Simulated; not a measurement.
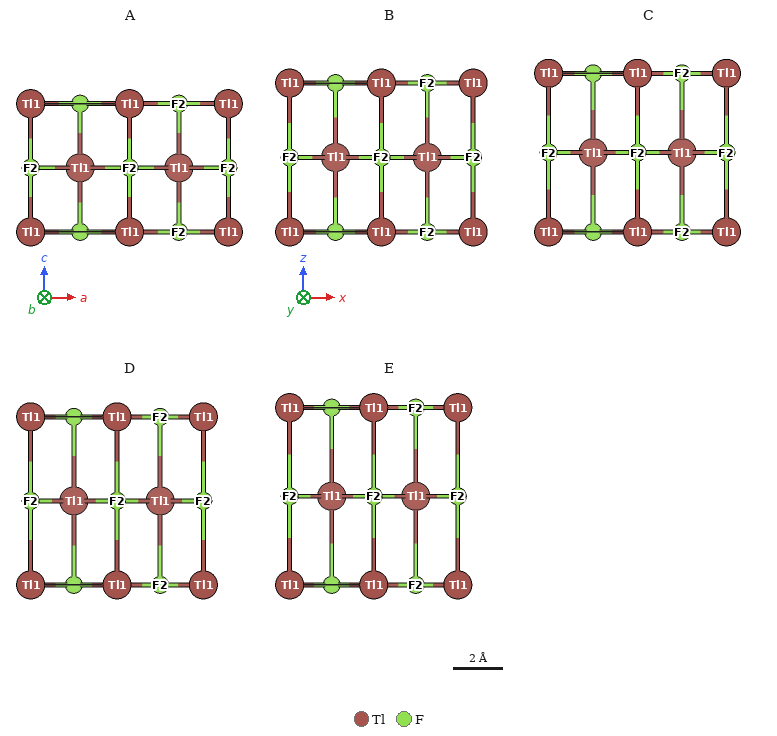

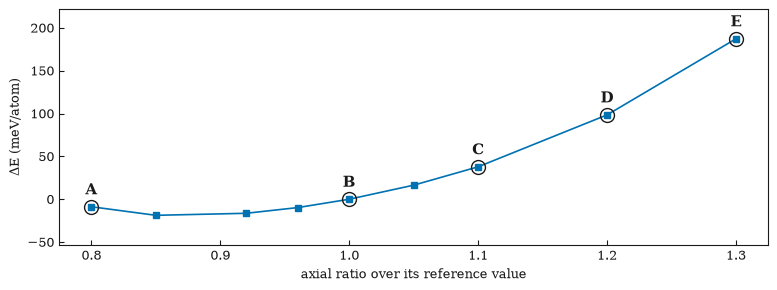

A crystal of TlF (I4/mmm): the ratio of the cell's length along z to its lengths across, counted as 1 for the reference, is changed at fixed volume (a c/a path), with the atoms kept at their fractional coordinates. x, y and z are the Cartesian axes of the input. The lettered frames are marked on the plot. A ball-and-stick model of the conventional cell (2 times the calculation's cell), repeated 2 × 2 × 1 with one cell outlined, seen along the b axis. Lengths and directions refer to the drawn axes.

The calculation used DFT LDA, scalar-relativistic, plane waves, PAW. Set-up: plane-wave cutoff 420 eV; k-point mesh 12 × 12 × 12; occupations gaussian; smearing width 0.05 eV; no spin polarisation. Energies (free energies at the smearing named) are counted from the cell as listed in its source, which wasn't relaxed.

**Describe the profile.**

Of the computed points the lowest is at the relative ratio 0.85, −18.8 meV/atom. The unrelaxed reference is under a pressure of −2.2 GPa. The distortion keeps the space group I4/mmm. At the relative ratio 1.30 the cell of the drawing goes a 3.771 → 3.455 Å, b 3.771 → 3.455 Å, c 6.115 → 7.284 Å.

The computed points:

```tsv
axial ratio over its reference value	ΔE (meV/atom)
0.80	−8.8
0.85	−18.8
0.92	−16.4
0.96	−9.8
1.00	0.0
1.05	16.4
1.10	37.9
1.20	98.4
1.30	187.2
```

Run times: 9 of the runs behind this (LDA single point; inputs of 2 atoms) needed 3.9 to 5.6 s of wall time each (median 4.3 s), on one thread of Arm Neoverse V2. Launch command: `dft run input.yaml --threads 1 --pin off --max-ram 2560MiB --backend cpu --events-out ev --progress --plain --runs-dir out`. The hosts were shared, so the times are rough. The program was a development build.
